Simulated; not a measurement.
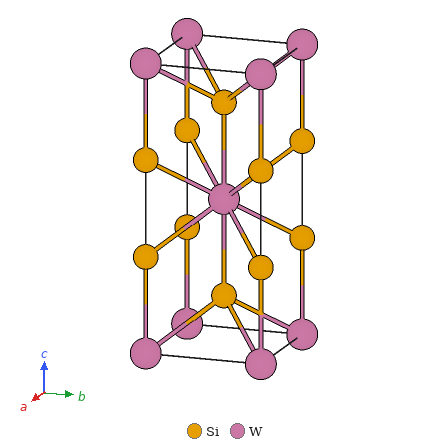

System: Si₂W, space group I4/mmm (No. 139). The picture shows the conventional cell.

Starting cell:
```
CELL_PARAMETERS angstrom
-1.60600 1.60600 3.94000
1.60600 -1.60600 3.94000
1.60600 1.60600 -3.94000
ATOMIC_POSITIONS crystal
Si 0.33300 0.33300 0.00000
Si 0.66700 0.66700 0.00000
W 0.00000 0.00000 0.00000
```

Method: periodic Kohn-Sham DFT of a crystal at fixed atoms, scaled to the stated factor times the given cell; pressure positive in compression, energy less spherical unpolarised free atoms. Level: PBEsol.

method all-electron LAPW; relativity scalar; k mesh 18×18×18; occupations Fermi–Dirac; smearing width 0.03 eV; basis error target 0.5 (meV/atom); nucleus Gaussian.

V(given) is 13.55 Å³/atom.

What does the calculation give for the energy less free atoms and pressure against V/V(given)? The V/V(given) takes the values 0.94, 0.98, 1.00, 1.01, 1.04.

A third-order Birch–Murnaghan fit gives V0 = 13.34 Å³/atom, B0 = 236 GPa and B′ = 4.7. The energy less free atoms is −8.3508 eV/atom at V/V(given) 0.94 and −8.3442 eV/atom at 1.04; the lowest computed point is at V/V(given) 0.98 (−8.3723 eV/atom), and no other minimum shows among the points. The pressure falls from 12.0 GPa at V/V(given) 0.94 to −11.4 GPa at 1.04, and changes sign near 0.98.

| V/V(given) | energy less free atoms (eV/atom) | pressure (GPa) |
| --- | --- | --- |
| 0.94 | −8.3508 | 12.0 |
| 0.98 | −8.3723 | 1.1 |
| 1.00 | −8.3701 | −3.6 |
| 1.01 | −8.3661 | −5.7 |
| 1.04 | −8.3442 | −11.4 |

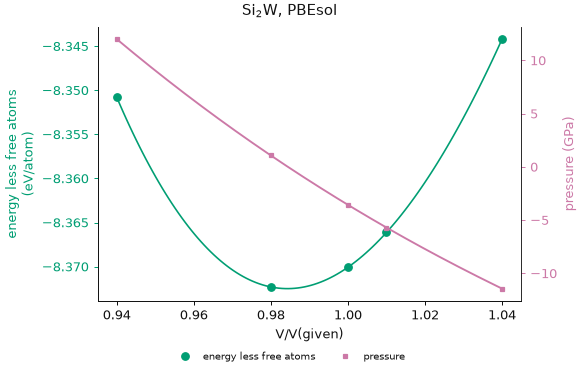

Note: no spin-orbit coupling on heavy atoms; the atomic fractions, and in a volume scan the shape, are frozen while scaling, which makes layered, chain and framework solids too stiff.

Run times: 5 timed runs behind this (inputs of 3 atoms) took 3 to 3.7 min of wall time each (median 3 min), on one thread of Intel Xeon Platinum 8259CL (Skylake/Cascade Lake). Launch command: `dft run input.yaml --threads 1 --pin off --max-ram 4096MiB --backend cpu --events-out ev --progress --plain --runs-dir out`. The hosts were shared, and the program was a development build.
